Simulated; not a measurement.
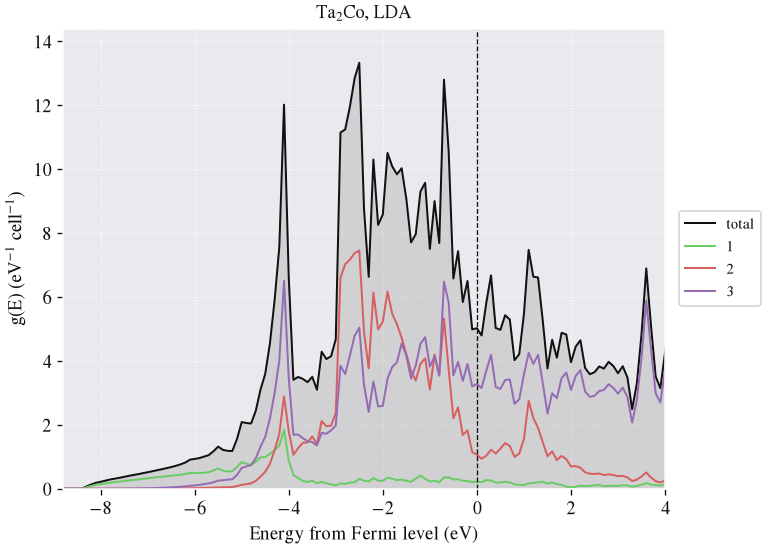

Density of states. Energies are counted from the Fermi level. The partial curves are projected on Löwdin-orthogonalised atomic shells.

Calculation on Ta2Co, space group I4/mcm (No. 140), 6 atoms in the cell; a = 5.00 Å, b = 5.00 Å, c = 5.00 Å, α = 104.37°, β = 104.37°, γ = 120.25°.

Method: DFT LDA, scalar-relativistic, plane waves, PAW, no spin polarisation, 10×10×10 k mesh, 420 eV cutoff, Gaussian smearing of 0.1 eV.

Question: The numbered curves are projections. Which is which? The candidates: Co 3d, Ta 5d, Ta 6s.

Answer: 1 is Ta 6s; 2 is Co 3d; 3 is Ta 5d.

Question: Metal or insulator, and how many states lie at the Fermi level?

Answer: It is a metal. The density of states at the Fermi level is about 5.4 per eV and cell (mean within 0.25 eV), or 0.9 per atom.

The run has no spin polarisation, so a magnetic state may lie lower. The cell is at −13 GPa in this functional. Spin-orbit coupling is left out, which matters for Ta.

Time and hardware: a run of the LDA single point behind this (6 atoms in its input) took 2.7 min of wall time on one thread of Arm Neoverse V1, with a peak memory of 0.78 GiB. The host was shared with other jobs. The program was a development build.
